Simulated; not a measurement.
Read the following structure.

```yaml
crystal:
  lattice:
    - [5.17796, 0.00000, 0.00000]
    - [0.00000, 5.17796, 0.00000]
    - [0.00000, 0.00000, 5.17796]
  atoms:
    - { symbol: Al, position: [0.00000, 0.00000, 0.00000] }
    - { symbol: As, position: [0.25000, 0.25000, 0.25000] }
    - { symbol: Al, position: [0.00000, 0.50000, 0.50000] }
    - { symbol: As, position: [0.25000, 0.75000, 0.75000] }
    - { symbol: Al, position: [0.50000, 0.00000, 0.50000] }
    - { symbol: As, position: [0.75000, 0.25000, 0.75000] }
    - { symbol: Al, position: [0.50000, 0.50000, 0.00000] }
    - { symbol: As, position: [0.75000, 0.75000, 0.25000] }
```

What does this file describe?

Answer. The formula is AlAs. The symmetry is that of F-43m (No. 216), on a face-centred cubic lattice. The prototype is zinc blende (sphalerite type). The cell has 8 atoms, namely 4 Al, 4 As. The polyhedra are AlAs4 tetrahedra; they share corners. The Al atoms are each bonded to four As in a tetrahedral arrangement at 2.24 Å. Each As atom has four Al in a tetrahedral arrangement at 2.24 Å around it. The bonds build a three-dimensional framework.

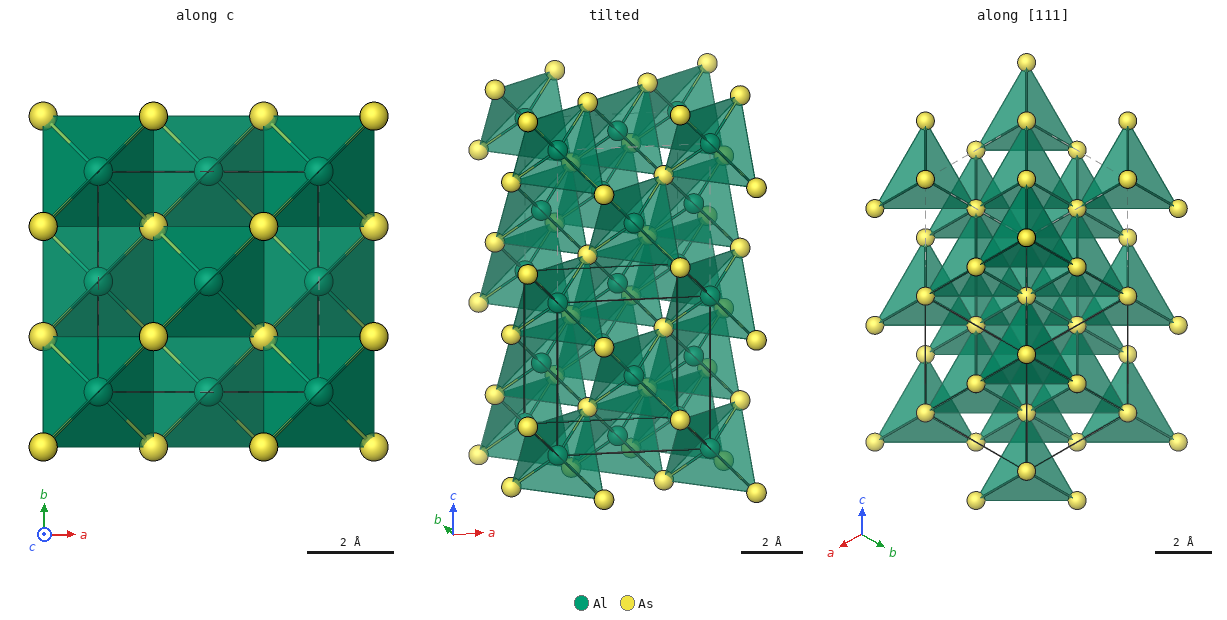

The figure gives a polyhedral picture of the atoms, viewed along the c axis, slightly off an axis and along [111]. The picture spans 1×1×2 cells, one conventional unit cell being drawn with solid lines. A few atoms beyond the faces are included. Colours: aluminium teal, arsenic yellow.

The initial geometry was a structure as deposited in the Crystallography Open Database. The cell was then strained or its atoms displaced on purpose. A calculation with the program used it as input.

Time and hardware: the PBEsol phonon run behind this took 55 s on one thread of AMD EPYC 7R43 (Zen 3), with a peak memory of 0.66 GiB. Launch command: `dft run input.yaml --threads 1 --pin off --max-ram 3072MiB --backend cpu --events-out ev --progress --plain --runs-dir out`. The host was shared with other jobs. The program was a development build.
